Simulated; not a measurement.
# CoSi₂: 5 runs along one coordinate

System: CoSi₂ (Fm-3m, 3 atoms in the cell).
Method: Kohn-Sham DFT of a periodic cell, LDA, built-in PAW, spin-polarised.

The 5 runs differ only in the geometry, by an even scaling of the cell at fixed fractional positions. The structure derives from an entry of the Crystallography Open Database.

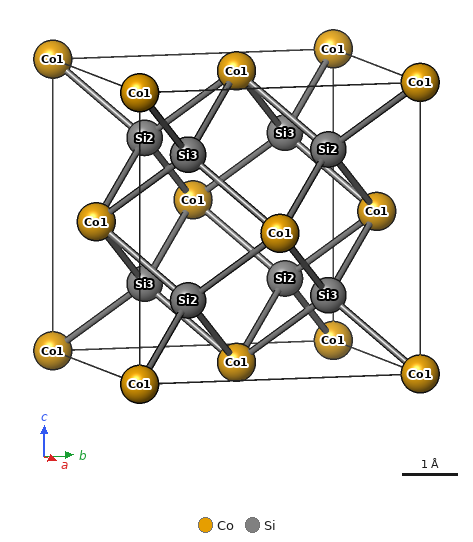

Figure 1. The structure of run 3 (ball-and-stick view of the cell 4 times as large as that of the calculation, set on its symmetry axes, seen slightly off an axis; atoms are numbered from 1 in the order of the input).

### Input of run 3
```yaml
crystal:
  lattice:
    - [0.0, 2.6957356162, 2.6957356162]
    - [2.6957356162, 0.0, 2.6957356162]
    - [2.6957356162, 2.6957356162, 0.0]
  atoms:
    - { symbol: Co, position: [0.0, 0.0, 0.0], spin: 2.0 }
    - { symbol: Si, position: [0.75, 0.75, 0.75] }
    - { symbol: Si, position: [0.25, 0.25, 0.25] }
hamiltonian:
  xc: lda
  pseudopotentials: { kind: paw }
magnetization:
  spin_polarized: true
kpoints:
  mp_grid: { grid: [9, 9, 9] }
scf:
  occupations: { method: fermi_dirac, width: 0.05 }
output:
  forces: true
  stress: true
  eigenvalues: true
```

Command:
```bash
dft run input.yaml --threads 2 --pin off --max-ram 5632MiB --backend cpu --events-out ev --progress --plain --runs-dir out
```

Lattice vectors (Å) and fractional positions of run 3:
```
   0.000000    2.695736    2.695736
   2.695736    0.000000    2.695736
   2.695736    2.695736    0.000000
Co  0.000000  0.000000  0.000000
Si  0.750000  0.750000  0.750000
Si  0.250000  0.250000  0.250000
```

Run 4 differs from it as follows:
```diff
-    - [0.0, 2.6957356162, 2.6957356162]
-    - [2.6957356162, 0.0, 2.6957356162]
-    - [2.6957356162, 2.6957356162, 0.0]
+    - [0.0, 2.7132408834, 2.7132408834]
+    - [2.7132408834, 0.0, 2.7132408834]
+    - [2.7132408834, 2.7132408834, 0.0]
```

### Results, with one run withheld

```csv
run,volume per atom (Å³),"free energy per atom, from the lowest run given (meV)",pressure (GPa)
1,12.292,0.00,−1.04
2,12.804,15.58,−8.42
3,13.060,31.55,−11.51
4,13.316,?,?
5,13.572,76.95,−16.68
```

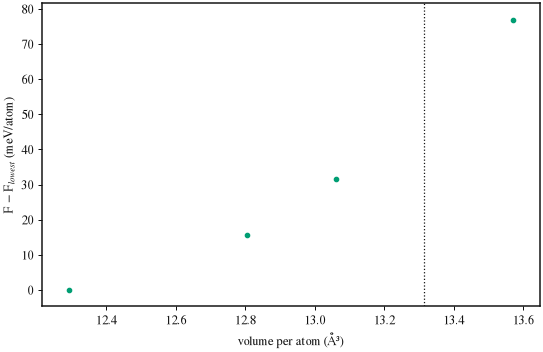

Figure 2. Free energy per atom of the runs given; the dotted line marks run 4.

What should run 4 give?

A quadratic polynomial in V^(−2/3) (the Birch–Murnaghan form), fitted to the 4 runs given, misses them by at most 0.03 meV per atom. With x = V^(−2/3) − 0.18163 Å⁻², it reads F = 22.125 − 6531.3 x + 4.7637e+05 x² (meV per atom). At run 4 it gives 52.12 meV per atom, and the run itself gives 52.18. The slope of the fit gives a pressure −dF/dV of −14.26 GPa there, and the run prints −14.26 GPa. The fit has no minimum inside this range.

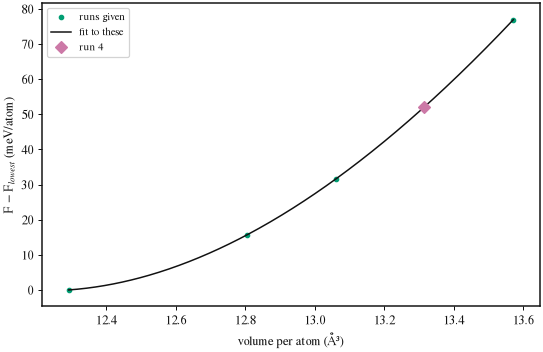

Figure 3. The fit and the withheld run.

### Output, shortened to warnings, some set-up lines, iterations and results (run 4)
```
WARN: the starting moments were not kept: the SCF closed with an absolute magnetisation of 5.6e-7 μB, where they sum to 2 μB in size (1 site). That is at most 0.1 of that sum. Measured as dr2_m measures the in/out step, that magnetisation stands 3.6e-13 eV from none, at or under the dr2_threshold of 1.0e-7 eV: it is no larger than a step whose dr2_m would equal this threshold. The system may hold …
Basis set: ecut = 420 eV, 749 PW (Γ)
Symmetry: 48 space group operations
k-points: 35 of 729
Initial density: superposition of atomic densities (chi_scale 0.1, normalization cell)
[...]
SCF iter   1: F=—  HF=-6280.948731 eV  |F-HF|=—  |Δ(HF+E_count)|=         —  Δρ=1.55e-1 (↑1.55e-1 ↓9.69e-2)  dr2=1.49e0  dr2_m=5.55e0  M=0.250 μB ∫|m|=0.316 μB  β_m=0.30  …
SCF iter   2: F=—  HF=-6280.324288 eV  |F-HF|=—  |Δ(HF+E_count)|=   6.24e-1  Δρ=1.06e-1 (↑8.39e-2 ↓1.06e-1)  dr2=1.11e0  dr2_m=3.19e0  M=0.156 μB ∫|m|=0.219 μB  β_m=0.62  …
SCF iter   3: F=—  HF=-6282.002434 eV  |F-HF|=—  |Δ(HF+E_count)|=    1.68e0  Δρ=5.43e-2 (↑5.43e-2 ↓2.48e-2)  dr2=4.56e-1  dr2_m=4.63e-1  M=0.053 μB ∫|m|=0.096 μB  β_m=0.74  …
SCF iter   4: F=—  HF=-6281.816915 eV  |F-HF|=—  |Δ(HF+E_count)|=   1.86e-1  Δρ=1.45e-2 (↑1.45e-2 ↓1.35e-2)  dr2=3.53e-1  dr2_m=2.60e-4  M=-0.003 μB ∫|m|=0.010 μB  β_m=0.74  …
SCF iter   5: F=—  HF=-6281.752864 eV  |F-HF|=—  |Δ(HF+E_count)|=   6.41e-2  Δρ=9.72e-3 (↑9.72e-3 ↓8.50e-3)  dr2=7.28e-2  dr2_m=1.44e-4  M=0.001 μB ∫|m|=0.004 μB  β_m=0.87  …
SCF iter   6: F=—  HF=-6281.763078 eV  |F-HF|=—  |Δ(HF+E_count)|=   1.02e-2  Δρ=3.24e-3 (↑2.46e-3 ↓3.24e-3)  dr2=7.26e-3  dr2_m=1.31e-4  M=-0.003 μB ∫|m|=0.003 μB  β_m=0.94  …
SCF iter   7: F=—  HF=-6281.764854 eV  |F-HF|=—  |Δ(HF+E_count)|=   1.78e-3  Δρ=4.47e-4 (↑3.14e-4 ↓4.47e-4)  dr2=2.42e-4  dr2_m=9.19e-6  M=-0.001 μB ∫|m|=0.001 μB  β_m=0.97  …
SCF iter   8: F=—  HF=-6281.764904 eV  |F-HF|=—  |Δ(HF+E_count)|=   4.97e-5  Δρ=1.23e-4 (↑1.07e-4 ↓1.23e-4)  dr2=3.06e-5  dr2_m=6.34e-8  M=-0.000 μB ∫|m|=0.000 μB  β_m=0.98  …
SCF iter   9: F=—  HF=-6281.764901 eV  |F-HF|=—  |Δ(HF+E_count)|=   2.70e-6  Δρ=3.10e-5 (↑3.10e-5 ↓2.53e-5)  dr2=1.54e-6  dr2_m=5.81e-9  M=0.000 μB ∫|m|=0.000 μB  β_m=0.99  …
SCF iter  10: F=—  HF=-6281.764901 eV  |F-HF|=—  |Δ(HF+E_count)|=   1.34e-7  Δρ=8.84e-6 (↑8.84e-6 ↓7.54e-6)  dr2=7.50e-8  dr2_m=1.70e-10  M=0.000 μB ∫|m|=0.000 μB  β_m=1.00  …
SCF iter  11: F=-6281.764901 eV  HF=-6281.764901 eV  |F-HF|=3.15e-8  |Δ(HF+E_count)|=   2.97e-9  Δρ=5.35e-6 (↑5.35e-6 ↓5.25e-6)  dr2=3.67e-8  dr2_m=1.24e-12  M=0.000 μB …
SCF 1 converged in 11 iterations: F = -6281.764901 eV  dr2 = 3.67e-8
WARN: the starting moments were not kept: the SCF closed with an absolute magnetisation of 5.6e-7 μB, where they sum to 2 μB in size (1 site). That is at most 0.1 of that sum. Measured as dr2_m measures the in/out step, that magnetisation stands 3.6e-13 eV from none, at or under the dr2_threshold …
SCF converged after 11 iterations
Magnetization: 0.0000 μB (12.5000 up, 12.5000 down)
Absolute magnetization: 0.0000 μB (∫|ρ↑−ρ↓|, with the PAW one-centre terms)
Spin contamination: 0.0000 ħ² per cell (⟨S²⟩ above its minimum at these occupations)
Per-site moments (μB) at R_I (Å): [(3.9428740951383225e-7, 0.9692659067895095), (5.6144970061360385e-9, 0.9692659067895095), (5.614497045174942e-9, 0.9692659067895095)]
Free energy (F): -6281.764901 eV
Harris-Foulkes:  -6281.764901 eV  (|F-HF|=3.15e-8)
Internal energy: -6281.754904 eV  (E = F + TS)
E sigma→0 (E₀):  -6281.759903 eV
Entropy (-TS):   -0.009997 eV (-3.332 meV/atom)
Fermi energy:    11.966385 eV
--- Per-component energies (eV) ---
  E_band       = -299.888744
  E_kinetic    = 544.856185
  E_local      = -4150.359497  (includes V_loc(G=0)·N_el)
  E_nonlocal   = 508.996079
  E_hartree    = 1798.979911
  E_xc         = -270.915335
  E_vxc        = -303.889839  (∫ρ·V_xc dr)
  E_paw        = -2425.526412  (= ΣΔE_a)
[...]
```

Warnings of the run: starting moments were lost or changed.

Run times: 5 timed runs behind this (LDA single point; inputs of 3 atoms) took 1.2 to 1.4 s of wall time each (median 1.3 s), on 2 threads of Intel Xeon 6975P-C (Granite Rapids). The hosts were shared with other jobs. The program was a development build.
